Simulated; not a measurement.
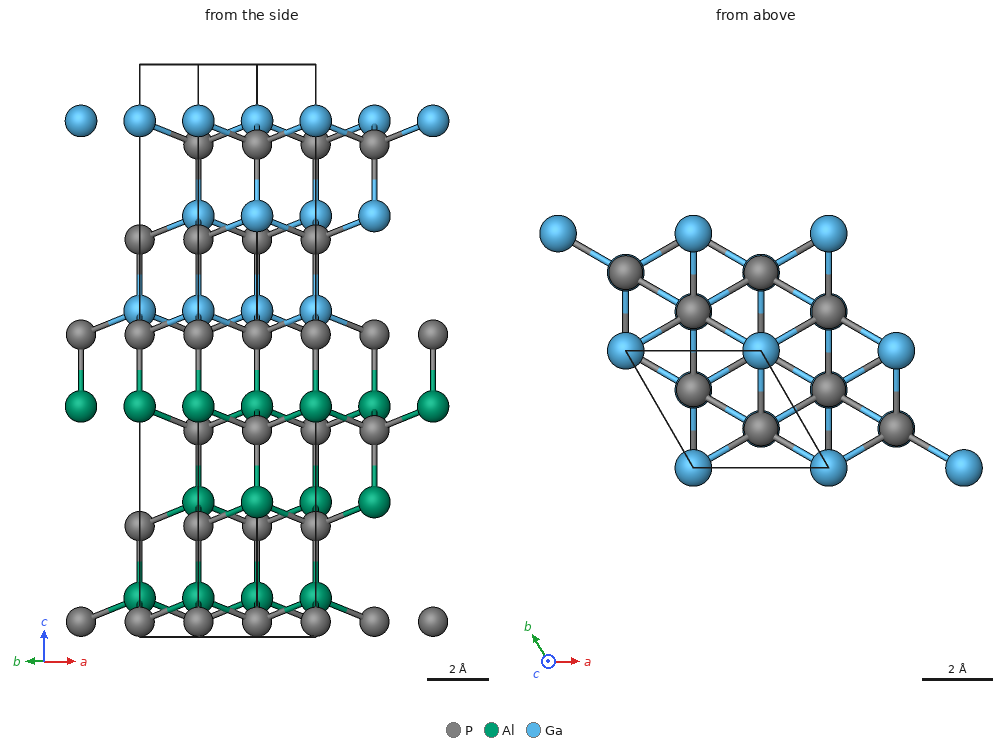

A ball-and-stick picture of a periodic stack of two materials, seen from the side and from above; the box is the simulation cell in a reduced setting, and 2×2 cells are drawn in the plane (a layer on the cell's face shows at both ends).

> Name the layers and the planes on which they meet.

AlP (1 1 1) (F-43m, 6 atoms) and GaP (1 1 1) (F-43m, 6 atoms).

> Give the in-plane cell and the period of the stack.

The in-plane vectors are 3.87 and 3.87 Å long, those of AlP, to which GaP is strained; the stack repeats after 18.9 Å.

The atoms and the stacking vector were relaxed with DFT PBEsol, scalar-relativistic, plane waves, PAW, the in-plane cell held. The two parents, named as they started, are listed structures, not always the stable forms, and thin layers can change their stacking on relaxation.

Timing: the PBEsol cell relaxation behind this (12 atoms in its input) took 1.7 min on one thread (processor not recorded). The program was a development build.
